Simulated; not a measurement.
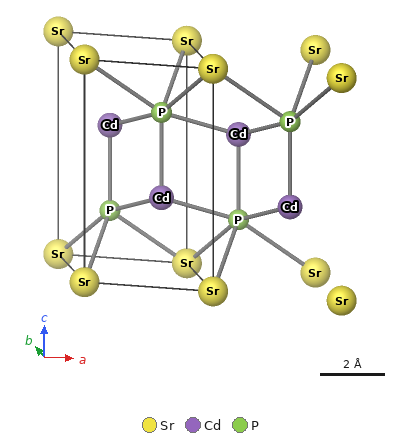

Figure 1. The structure (ball-and-stick view of the cell of the calculation, repeated 2 × 1 × 1, seen slightly off an axis). An atom can appear more than once, as a periodic image. Near neighbours in the periodic cell (some may lie outside the picture): Sr has 6 P at 3.06 Å; Cd has 4 P at 2.60 to 2.75 Å; P has 4 Cd at 2.60 to 2.75 Å and 3 Sr at 3.06 Å.

Band-structure calculation, with input and output: SrCd2P2 (part 1 of 2)

System: SrCd2P2 (P-3m1, 5 atoms in the cell).
Method: DFT, HSE06, plane waves, PAW, no spin polarisation (unnamed code).

The structure derives from a Materials Project entry. The geometry comes from this level: r2SCAN (a point of a series of strains). It belongs to a series of runs on one base structure; here: hydrostatic strain -1.7%.

### The program's output
```
Warning: output.stress: scf.convergence.dr2_threshold = 1e-7 eV (the SCF's general default) is looser than the 5e-10 eV advised for a printed stress (1e-10 eV for each atom of the cell: 5). What an SCF threshold leaves in a stress goes as its square root, and in the free energy as the threshold itself, and one threshold admits the most on a small cell: of the crystals measured, under no hybrid functional and no lock of the moments, on runs that ended without the residual-converged pass, on stresses that held no estimate of that error, the worst erred by over 100 MPa in a component at 1e-7 eV an atom and by under 5 at 1e-10. Set scf.convergence.dr2_threshold to 5e-10 eV or tighter. The threshold is an SCF's pass mark: one that does not reach it within its budget of iterations ends unconverged, or closes short of it on a stop that the run arms, and scf.convergence.dr2_threshold's page says what that costs each kind of run
Warning: output.stress: scf.exx.energy_threshold = 1e-6 eV is looser than the 5e-8 eV advised for a stress under a hybrid functional (1e-8 eV for each atom of the cell: 5). Every SCF of the exchange loop can meet its threshold on dr2 while the loop round them stops early: no threshold on dr2 bounds what that leaves in the stress. Set scf.exx.energy_threshold to 5e-8 eV or tighter. The threshold is the loop's pass mark: a loop that does not reach it within its budget of cycles ends unconverged, and scf.exx.energy_threshold's page has the law
scf.n_extra_bands = 5 over 30 filled bands (N_el = 60.0): the run solves 35 bands
Engine: dft, aarch64-unknown-linux-gnu
Pseudopotentials: kind: paw
Pseudopotential: Sr, paw, valence charge 10, recommended cutoff 420 eV (normal), Sr.paw
Pseudopotential: Cd, paw, valence charge 20, recommended cutoff 420 eV (normal), Cd.paw
Pseudopotential: P, paw, valence charge 5, recommended cutoff 420 eV (normal), P.paw
Functional definition: HSE06
  parameter a = 0.25
  parameter omega = 0.11/bohr
  exchange = pbe_x - a*pbe_x_sr(omega) + a*exact_x_sr(omega)
  correlation = pbe_c
davidson cushion auto → on  (no smearing: the cushion is to keep the highest requested band from converging to the state above it; pin scf.eigensolver.cushion to override)
Crystal: 5 atoms, lattice volume = 113.923 Å³
Basis set: ecut = 420 eV, 2225 PW (Γ), exchange–correlation on 60×60×96 points (8 copies of the dense FFT grid, shifted against one another)
Bands: 35, of which v1, the nominal top of the filled ones, is band 30 counted from 1 (29 counted from 0)
Symmetry: 12 space group operations
Space group: P-3m1 (ITA 164), of the structure as read, at distance tolerance 4.8e-5 Å
k-points: 14 of 72
Non-local potential: Sr, projectors of the file, l = 0: 3, l = 1: 2, l = 2: 2
Non-local potential: Cd, projectors of the file, l = 0: 3, l = 1: 2, l = 2: 2, l = 3: 1
Non-local potential: P, projectors of the file, l = 0: 2, l = 1: 2, l = 2: 2
PAW form: soft (Blöchl's): semilocal exchange-correlation on the pseudo side does not see the compensation charge
PAW frozen core: Sr, regenerated for the run's functional, and the local potential with it (the file was generated under x = pbe(κ = 0.804, μ = 0.2195149727645171), c = pbe(β = 0.06672455060314922))
PAW frozen core: Cd, regenerated for the run's functional, and the local potential with it (the file was generated under x = pbe(κ = 0.804, μ = 0.2195149727645171), c = pbe(β = 0.06672455060314922))
PAW frozen core: P, regenerated for the run's functional, and the local potential with it (the file was generated under x = pbe(κ = 0.804, μ = 0.2195149727645171), c = pbe(β = 0.06672455060314922))
PAW one-centre angular grid: Sr, 110 points (default); XC on 64 Gauss nodes
PAW one-centre angular grid: Cd, 590 points (default); XC on 64 Gauss nodes
PAW one-centre angular grid: P, 110 points (default); XC on 64 Gauss nodes
Initial density: superposition of atomic densities (neutral atoms: chi_scale 0, normalization atom), corrected by the library's trained network
Initial wavefunctions: pseudopotential atomic-orbital guess
Functional: x = pbe(κ = 0.804, μ = 0.2195149727645171), c = pbe(β = 0.06672455060314922), warm-up for x = pbe(κ = 0.804, μ = 0.2195149727645171) + 0.25 (exact − pbe) at short range (hse, ω = 0.20786987370883472 Å⁻¹), c = pbe(β = 0.06672455060314922); HSE06 as pw.x's `hse` composes it (authors' and Libxc's form: `xc: wpbeh`)
SCF iter   1: F=—  HF=-21567.474525 eV  |F-HF|=—  |Δ(HF+E_count)|=         —  Δρ=2.05e-3  dr2=8.55e-3  ethr=1.77e-3  ⟨swp⟩=10.4  Hψ=2282  notcnv=0
preconditioner: auto → none  [insulator: Δε(μ)=0.908 eV  Ē_g=11.277 eV  n_scr=34 (ndim 8)  ℏωp=22.5 eV  f_vac=0.019]
SCF iter   2: F=—  HF=-21567.474607 eV  |F-HF|=—  |Δ(HF+E_count)|=   8.26e-5  Δρ=1.03e-3  dr2=4.94e-3  ethr=1.42e-5  ⟨swp⟩=5.1  Hψ=1525  notcnv=0
SCF iter   3: F=—  HF=-21567.473787 eV  |F-HF|=—  |Δ(HF+E_count)|=   8.21e-4  Δρ=5.42e-4  dr2=7.00e-4  ethr=8.23e-6  ⟨swp⟩=4.1  Hψ=1227  notcnv=0
iter 4 solved again at ethr=9.89e-8 eV; its pass at ethr=1.17e-6 eV (dr2=5.94e-5 eV) is discarded
SCF iter   4: F=-21567.473737 eV  HF=-21567.473728 eV  |F-HF|=9.38e-6  |Δ(HF+E_count)|=   5.86e-5  Δρ=2.52e-4  dr2=5.95e-5  ethr=9.89e-8  ⟨swp⟩=2.9  Hψ=2286  notcnv=0
SCF 1 stopped early in 4 iterations: F = -21567.473737 eV  dr2 = 5.95e-5
  greatest PAW one-centre occupation: 1.000 electrons in one spin orbital (limit 2), on the Cd atom at site 2 (counted from 0), in its partial waves of l = 0
Initial density: handed on by an earlier stage of this run
Initial wavefunctions: those handed on with the density
Functional: x = pbe(κ = 0.804, μ = 0.2195149727645171) + 0.25 (exact − pbe) at short range (hse, ω = 0.20786987370883472 Å⁻¹), c = pbe(β = 0.06672455060314922); HSE06 as pw.x's `hse` composes it (authors' and Libxc's form: `xc: wpbeh`)
Exchange kernel: α = 0.2500, screened, ω = 0.2079 Å⁻¹, Wigner–Seitz truncation, v(0) = 1038.1661 eV·Å³, q-mesh 6×6×2, nearest image of the exchange supercell L = 14.35 Å, pair-density grid 20×20×32, without the augmentation charges, whose exchange is taken in its separable form by FFT convolution over the k-point mesh (sized by the pseudopotential files, 25×25×48 at the most), smooth part of the exact exchange by density-matrix convolution
Frozen-core exchange: fock
SCF iter   1: F=—  HF=-21578.701070 eV  |F-HF|=—  |Δ(HF+E_count)|=         —  Δρ=6.08e-3  dr2=3.92e-2  ethr=9.92e-7  ⟨swp⟩=7.6  Hψ=2590  notcnv=0
preconditioner: auto → none  [insulator: Δε(μ)=1.643 eV  Ē_g=13.138 eV  n_scr=34 (ndim 8)  ℏωp=22.5 eV  f_vac=0.019]
SCF iter   2: F=—  HF=-21578.690802 eV  |F-HF|=—  |Δ(HF+E_count)|=   1.03e-2  Δρ=2.35e-3  dr2=7.09e-3  ethr=9.92e-7  ⟨swp⟩=5.0  Hψ=1956  notcnv=0
SCF iter   3: F=—  HF=-21578.704953 eV  |F-HF|=—  |Δ(HF+E_count)|=   1.42e-2  Δρ=1.65e-3  dr2=2.99e-3  ethr=9.92e-7  ⟨swp⟩=5.0  Hψ=1850  notcnv=0
SCF iter   4: F=—  HF=-21578.704295 eV  |F-HF|=—  |Δ(HF+E_count)|=   6.59e-4  Δρ=5.54e-4  dr2=2.64e-4  ethr=9.92e-7  ⟨swp⟩=4.0  Hψ=1458  notcnv=0
SCF iter   5: F=—  HF=-21578.704809 eV  |F-HF|=—  |Δ(HF+E_count)|=   5.14e-4  Δρ=3.85e-4  dr2=3.81e-4  ethr=3.72e-7  ⟨swp⟩=4.5  Hψ=1462  notcnv=0
SCF iter   6: F=—  HF=-21578.704725 eV  |F-HF|=—  |Δ(HF+E_count)|=   8.32e-5  Δρ=5.67e-5  dr2=2.19e-5  ethr=3.72e-7  ⟨swp⟩=4.0  Hψ=1374  notcnv=0
SCF iter   7: F=-21578.704721 eV  HF=-21578.704721 eV  |F-HF|=7.46e-8  |Δ(HF+E_count)|=   4.64e-6  Δρ=2.36e-5  dr2=3.55e-6  ethr=3.12e-8  ⟨swp⟩=3.4  Hψ=1202  notcnv=0
SCF 2 stopped early in 7 iterations: F = -21578.704721 eV  dr2 = 3.55e-6
  Residual-converged pass: ⟨swp⟩=4.2  Hψ=1535  notcnv=0  max |occ|·‖R‖ = 6.4e-6 eV (tolerance 6.7e-6 eV)  dr2=3.53e-6  dr2_onsite=2.85e-8  max |Δocc| = 0.0e0
hybrid outer 1: dexx = +1.788e-2 eV, tail = 5.11e-5 eV
Exchange kernel: α = 0.2500, screened, ω = 0.2079 Å⁻¹, Wigner–Seitz truncation, v(0) = 1038.1661 eV·Å³, q-mesh 6×6×2, nearest image of the exchange supercell L = 14.35 Å, pair-density grid 20×20×32, without the augmentation charges, whose exchange is taken in its separable form by FFT convolution over the k-point mesh (sized by the pseudopotential files, 25×25×48 at the most), smooth part of the exact exchange by density-matrix convolution
Frozen-core exchange: fock
SCF iter   1: F=—  HF=-21578.704808 eV  |F-HF|=—  |Δ(HF+E_count)|=         —  Δρ=4.72e-5  dr2=4.07e-6  ethr=4.26e-7  ⟨swp⟩=3.2  Hψ=1210  notcnv=0
preconditioner: auto → none  [insulator: Δε(μ)=1.681 eV  Ē_g=13.076 eV  n_scr=34 (ndim 8)  ℏωp=22.5 eV  f_vac=0.019]
SCF iter   2: F=—  HF=-21578.704808 eV  |F-HF|=—  |Δ(HF+E_count)|=   8.20e-7  Δρ=1.33e-5  dr2=1.17e-7  ethr=5.94e-9  ⟨swp⟩=3.9  Hψ=1249  notcnv=0  defer=3
SCF iter   3: F=—  HF=-21578.704808 eV  |F-HF|=—  |Δ(HF+E_count)|=   3.09e-7  Δρ=3.20e-6  dr2=1.67e-8  ethr=1.26e-10  ⟨swp⟩=5.4  Hψ=1610  notcnv=0  defer=5
SCF iter   4: F=-21578.704808 eV  HF=-21578.704808 eV  |F-HF|=8.80e-10  |Δ(HF+E_count)|=   3.52e-9  Δρ=8.54e-7  dr2=1.56e-9  ethr=2.38e-11  ⟨swp⟩=3.9  Hψ=1255  notcnv=0
SCF 3 converged in 4 iterations: F = -21578.704808 eV  dr2 = 1.56e-9
  Residual-converged pass: ⟨swp⟩=3.6  Hψ=1429  notcnv=0  max |occ|·‖R‖ = 6.9e-7 eV (tolerance 7.0e-7 eV)  dr2=1.57e-9  dr2_onsite=4.85e-11  max |Δocc| = 0.0e0
hybrid outer 2: dexx = +6.156e-7 eV, tail = 4.58e-8 eV, Δε = 2.37e-3 eV (about 7.99e-5 eV left of the loop's levels), ΔF = 8.59e-3 eV/Å (tail 1.38e-3)
Exchange kernel: α = 0.2500, screened, ω = 0.2079 Å⁻¹, Wigner–Seitz truncation, v(0) = 1038.1661 eV·Å³, q-mesh 6×6×2, nearest image of the exchange supercell L = 14.35 Å, pair-density grid 20×20×32, without the augmentation charges, whose exchange is taken in its separable form by FFT convolution over the k-point mesh (sized by the pseudopotential files, 25×25×48 at the most), smooth part of the exact exchange by density-matrix convolution
Frozen-core exchange: fock
SCF iter   1: F=—  HF=-21578.704808 eV  |F-HF|=—  |Δ(HF+E_count)|=         —  Δρ=1.39e-6  dr2=1.39e-9  ethr=3.82e-10  ⟨swp⟩=5.1  Hψ=1180  notcnv=0
preconditioner: auto → none  [insulator: Δε(μ)=1.681 eV  Ē_g=13.075 eV  n_scr=34 (ndim 8)  ℏωp=22.5 eV  f_vac=0.019]
SCF iter   2: F=-21578.704808 eV  HF=-21578.704808 eV  |F-HF|=6.55e-11  |Δ(HF+E_count)|=  4.37e-11  Δρ=5.04e-7  dr2=1.66e-10  ethr=2.42e-12 (applied; sched 2.22e-12)  ⟨swp⟩=4.1  Hψ=1490  notcnv=0
SCF 4 converged in 2 iterations: F = -21578.704808 eV  dr2 = 1.66e-10
  Residual-converged pass: ⟨swp⟩=2.1  Hψ=985  notcnv=0  max |occ|·‖R‖ = 1.1e-6 eV (tolerance 1.1e-6 eV)  dr2=1.68e-10  dr2_onsite=2.23e-11  max |Δocc| = 0.0e0
```

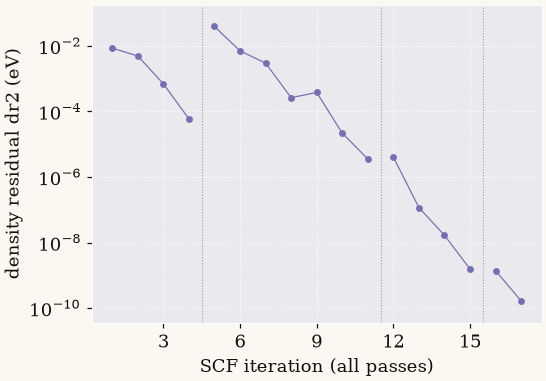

Figure 2. Convergence of the self-consistent field: density residual dr2 against the SCF iteration. The run starts with a semilocal functional; after that each stretch between dotted lines is one SCF of the hybrid functional between two exact rebuilds of the exchange operator by the outer loop. Early passes are stopped at a loose threshold. The passes take 4, 7, 4 and 2 iterations.

```
hybrid outer 3: dexx = +9.063e-10 eV, tail = 3.94e-10 eV, Δε = 1.30e-4 eV (about 1.79e-5 eV left of the loop's levels), ΔF = 6.97e-5 eV/Å (tail 1.54e-4)
the search or the solves at the SCF's close seem to have found levels that the self-consistency loop had missed (the run counts 2). By its estimate they hold under 1e-12 electrons; where the run keeps them, the occupations were computed again with them
NSCF: frozen V_eff on 6 k-points
hybrid SCF converged: 3 outer / 13 inner (+4 warm-up), last move |dexx| = 9.06e-10 eV, tail = 3.94e-10 eV
Stability not checked: this state was not tested for a lower state beside it, because the functional holds exact exchange (a hybrid, or Hartree-Fock), whose exchange loop this test does not read (fock_operator; see scf.lower_state_search)
Free energy (F): -21578.704808 eV
Frozen-core exchange: fock
Harris-Foulkes:  -21578.704808 eV  (|F-HF|=6.55e-11)
Internal energy: -21578.704808 eV  (E = F + TS)
E sigma→0 (E₀):  -21578.704808 eV
Fermi energy:    9.773186 eV
```

The HSE06 single point behind this (5 atoms in its input) took 58 s (wall time) on 4 threads of Arm Neoverse V1, with a peak memory of 2 GiB. Command: `dft run input.yaml --threads 4 --pin off --max-ram 4608MiB --backend cpu --events-out ev --progress --plain --runs-dir out`. The host was shared, and the unnamed code was a development build.
